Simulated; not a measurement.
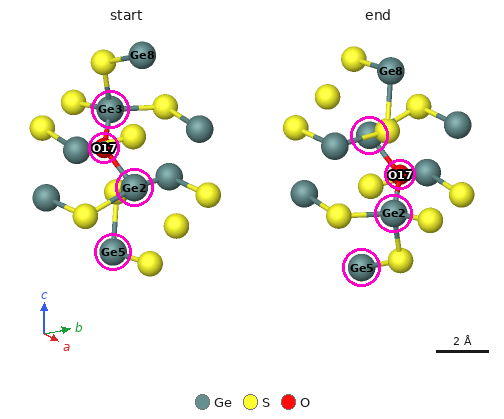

The two relaxed end points of a path for a defect cell of composition Ge8S8O (17 atoms in the cell). The picture is a ball-and-stick view of the atoms within 4.6 Å of the middle of the path, seen slightly off an axis. The atoms that move most are ringed. Bonds to atoms that aren't drawn are left out.

Theory: DFT PBE, scalar-relativistic, plane waves, PAW.

The input:
```yaml
crystal:
  lattice:
    - [0.0, 3.664820036, -4.458243987]
    - [0.0, 3.664820036, 4.458243987]
    - [10.7854107998, 0.0, 0.0]
  atoms:
    - { symbol: Ge, position: [0.9425373563, 0.2505913113, 0.8656308305] }
    - { symbol: Ge, position: [0.3481077158, 0.7703660331, 0.9141651767] }
    - { symbol: Ge, position: [0.0257200852, 0.7307199686, 0.1656346547] }
    - { symbol: Ge, position: [0.5799546787, 0.1892080729, 0.1268057668] }
    - { symbol: Ge, position: [0.9547804784, 0.7888116639, 0.6251277721] }
    - { symbol: Ge, position: [0.446675453, 0.3114054157, 0.6221714818] }
    - { symbol: Ge, position: [0.0458077121, 0.200146413, 0.3900162325] }
    - { symbol: Ge, position: [0.5459074995, 0.7389996206, 0.4306048849] }
    - { symbol: S, position: [0.8757670582, 0.3514526377, 0.6406251236] }
    - { symbol: S, position: [0.3877694296, 0.8794378212, 0.62891214] }
    - { symbol: S, position: [0.1224743022, 0.6286407958, 0.3597099944] }
    - { symbol: S, position: [0.626254261, 0.1468436862, 0.3527022716] }
    - { symbol: S, position: [0.3646866832, 0.3638974386, 0.8418622354] }
    - { symbol: S, position: [0.9305053895, 0.8302258149, 0.84088837] }
    - { symbol: S, position: [0.638298883, 0.6205621788, 0.151032391] }
    - { symbol: S, position: [0.1263125648, 0.1289833467, 0.1565585008] }
    - { symbol: O, position: [0.179972802, 0.6055240141, 0.051770977] }
basis:
  ecutwfc: 420
  xc_grid: 2
kpoints:
  mp_grid: { grid: [3, 3, 2], shift: [0.0, 0.0, 0.5] }
hamiltonian:
  xc: pbe
scf:
  occupations: { method: gaussian, width: 0.02 }
output:
  forces: true
neb:
  images: 5
  f_tol: 0.05
  max_iterations: 70
  order_check: false
  final_atoms:
    - { symbol: Ge, position: [0.9200453213, 0.3107919271, 0.8731942332] }
    - { symbol: Ge, position: [0.4742799148, 0.7692800314, 0.8343653453] }
    - { symbol: Ge, position: [0.1518922842, 0.7296339669, 0.0858348233] }
    - { symbol: Ge, position: [0.5574626437, 0.2494086887, 0.1343691695] }
    - { symbol: Ge, position: [0.9540925005, 0.7610003794, 0.5693951151] }
    - { symbol: Ge, position: [0.4541922879, 0.299853587, 0.6099837675] }
    - { symbol: Ge, position: [0.053324547, 0.1885945843, 0.3778285182] }
    - { symbol: Ge, position: [0.5452195216, 0.7111883361, 0.3748722279] }
    - { symbol: S, position: [0.873745739, 0.3531563138, 0.6472977284] }
    - { symbol: S, position: [0.3775256978, 0.8713592042, 0.6402900056] }
    - { symbol: S, position: [0.1122305704, 0.6205621788, 0.37108786] }
    - { symbol: S, position: [0.6242329418, 0.1485473623, 0.3593748764] }
    - { symbol: S, position: [0.3736874352, 0.3710166533, 0.8434414992] }
    - { symbol: S, position: [0.861701117, 0.8794378212, 0.848967609] }
    - { symbol: S, position: [0.5694946105, 0.6697741851, 0.15911163] }
    - { symbol: S, position: [0.1353133168, 0.1361025614, 0.1581377646] }
    - { symbol: O, position: [0.320027198, 0.8944759859, -0.051770977] }
```

Launched with:
```bash
dft run input.yaml --threads 4 --pin off --max-ram 10240MiB --backend cpu --events-out ev --progress --plain --runs-dir out
```

Predict the minimum-energy path and its barrier.

Answer. The barrier is about 0.95 eV in both directions, with image 3 at the top; the ends have the same energy. The O atom travels furthest, 2.04 Å from end to end, roughly along [1 3 −1], on a path that bends up to 0.09 Å away from the straight line. It doesn't move alone: Ge (1.13 Å), Ge (1.13 Å) move with it. The band is converged.

Energies of the converged images:

```
image  path (Å)  E (eV)
    0      0.00   0.000
    1      0.59   0.147
    2      1.18   0.479
    3      1.77   0.951
    4      2.36   0.479
    5      2.95   0.147
    6      3.54   0.000
```

The geometry at the top of the path:

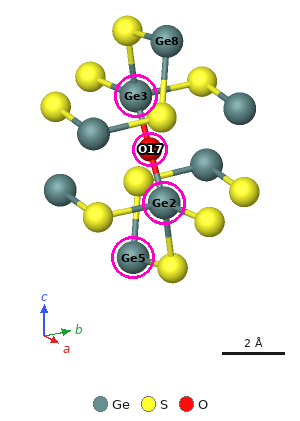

Limits of the set-up: the periodic images lie only 5.8 Å apart, so the values are limited by the cell's size.

The run took 10 min on 4 threads of Arm Neoverse V1 (shared host), peak memory 2.3 GiB.
